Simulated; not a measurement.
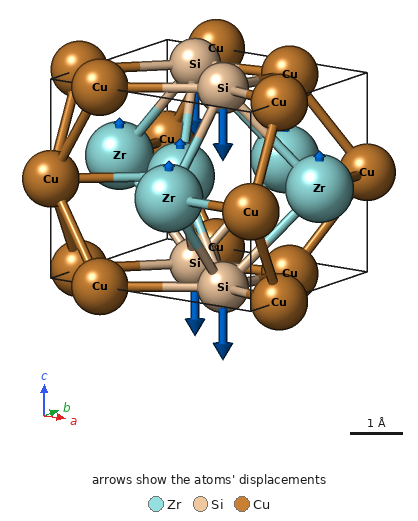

One vibrational mode of a crystal of Zr₃Cu₄Si₂ at the zone centre. Displacements are drawn as blue arrows; their common scale and sign are arbitrary. The picture is a ball-and-stick view of the cell of the calculation, seen slightly off an axis.

Method: DFT LDA, scalar-relativistic, plane waves, PAW. (plane-wave cutoff 420 eV; k-point mesh 9 × 9 × 10; occupations fermi dirac; smearing width 0.15 eV; no spin polarisation)

The frequencies depend somewhat on the k-mesh and the smearing.

> Give the symmetry, activity and frequency of this mode.

This is the A₂″ mode at 390 cm⁻¹, the highest optical level, infrared-active by symmetry. The Cu (3f) atoms stay at rest; the Cu (1b) atoms hardly move; the Si sublattice moves against the Zr sublattice, along c; the kinetic energy is shared as Si 84 %, Zr 16 %. In this calculation the crystal has no gap, so free carriers would screen its infrared response.

The LDA phonon run behind this needed 13 min (wall time) on 4 threads (processor not recorded). The program was a development build.
